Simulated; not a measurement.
ZrPbO3, space group Pm-3m (No. 221), a = 4.160 Å, b = 4.160 Å, c = 4.160 Å, α = 90.00°, β = 90.00°, γ = 90.00°

| site | Wyckoff | x | y | z |
| --- | --- | --- | --- | --- |
| Zr | 1a | 0.0000 | 0.0000 | 0.0000 |
| Pb | 1b | 0.5000 | 0.5000 | 0.5000 |
| O | 3d | 0.5000 | 0.0000 | 0.0000 |

Geometry: the structure of a calculation's input, shown in its standard cell.

Question: Describe the coordination of Pb.

Answer: PbO12: an essentially ideal cuboctahedron (coordination number 12, S = 0.00; next best icosahedron, S = 5.3). Bonds: 12 × Pb–O 2.94 Å. The next neighbour, not counted, lies at 3.60 Å.

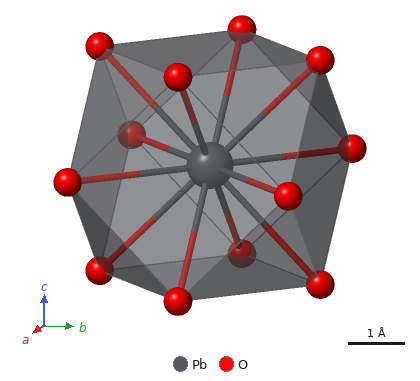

The polyhedron about Pb. Shape measures S are computed against regular polyhedra or, for capped shapes, the nearer of the equal-edge and equal-bond forms.

Timing: the r2SCAN single point behind this (5 atoms in its input) took 46 s (wall time) on one thread of Arm Neoverse V2. The host was shared with other jobs. The program was a development build.
